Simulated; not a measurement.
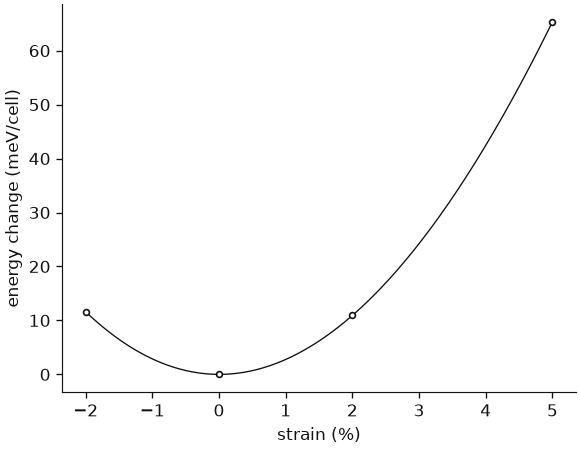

The figure shows the energy change against strain for HfSeS (a slab or sheet, periodic in two directions).

The given structure:
```yaml
crystal:
  lattice:
    - [3.67540, 0.00000, 0.00000]
    - [-1.83770, 3.18300, 0.00000]
    - [0.00000, 0.00000, 32.07960]
  atoms:
    - { symbol: S, position: [0.33333, 0.66667, 0.45271] }
    - { symbol: Hf, position: [0.66667, 0.33333, 0.49638] }
    - { symbol: Se, position: [0.00000, 0.00000, 0.54734] }
```

Method: a free-standing sheet under strain in its plane, atoms relaxed at each strain, energy counts from the given unstrained cell, the sheet is isolated along c, plane waves with PAW datasets, Γ-centred k mesh. Level: PBE with D3(BJ), no spin polarisation.

```csv
setting,value
wave cutoff,420 eV
k mesh,9×9×1
occupations,Gaussian
smearing width,0.02 eV
boundary,isolated
strain kind,along y
```

### Is the starting structure at a minimum along this coordinate?

Yes: the energy rises on both sides of the starting structure, which is therefore a minimum along this path.

Keep in mind: a crossing between the sampled k points may be missed; odd k mesh can miss points on the zone edge.

Wall times with 3 atoms in the input: PBE+D3(BJ) cell relaxation, 46 s; PBE+D3(BJ) relaxation (3 runs), 78 s to 1.8 min each. They ran on 2 threads (processor not recorded). Launch command: `dft run input.yaml --threads 2 --pin off --max-ram 6144MiB --backend cpu --events-out ev --progress --plain --runs-dir out`. This isn't a like-for-like benchmark. The program was a development build.
